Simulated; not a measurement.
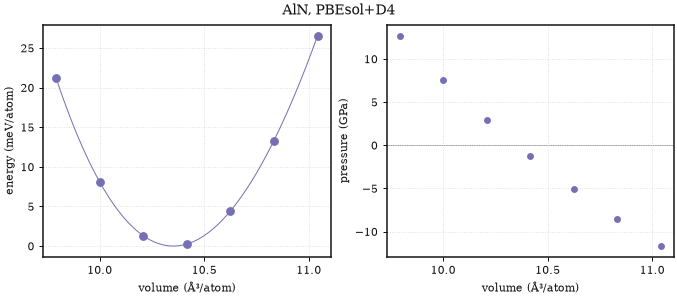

The figure shows the energy and pressure against volume for AlN, space group F-43m (No. 216).

Cell as given: a = 3.089 Å, b = 3.089 Å, c = 3.089 Å, α = 60.00°, β = 60.00°, γ = 60.00°; 2 atoms.

How it was computed, with an electronic-structure code: plane-wave DFT, no spin polarisation; energies at scaled volumes of the given cell, shape and fractions fixed, counted from the fit's minimum, third-order Birch-Murnaghan fit. Level: PBEsol with D4.

k mesh 10×10×10; occupations Fermi–Dirac; smearing width 0.05 eV; potentials built-in PAW; wave cutoff 420 eV; density cutoff 1680 eV.

Tabulate the plotted points.

```json
{"volume (Å³/atom)": "9.79", "energy (meV/atom)": "21.17", "pressure (GPa)": "12.69"}
{"volume (Å³/atom)": "10.00", "energy (meV/atom)": "8.09", "pressure (GPa)": "7.57"}
{"volume (Å³/atom)": "10.21", "energy (meV/atom)": "1.28", "pressure (GPa)": "2.93"}
{"volume (Å³/atom)": "10.42", "energy (meV/atom)": "0.27", "pressure (GPa)": "-1.27"}
{"volume (Å³/atom)": "10.63", "energy (meV/atom)": "4.43", "pressure (GPa)": "-5.08"}
{"volume (Å³/atom)": "10.83", "energy (meV/atom)": "13.32", "pressure (GPa)": "-8.54"}
{"volume (Å³/atom)": "11.04", "energy (meV/atom)": "26.54", "pressure (GPa)": "-11.67"}
```

Run time: the PBEsol+D4 equation of state behind this (2 atoms in its input) needed 30 s of wall time on 2 threads of Intel Xeon at 2.5 GHz (Skylake/Cascade Lake). The host was shared with other jobs. The program was a development build.
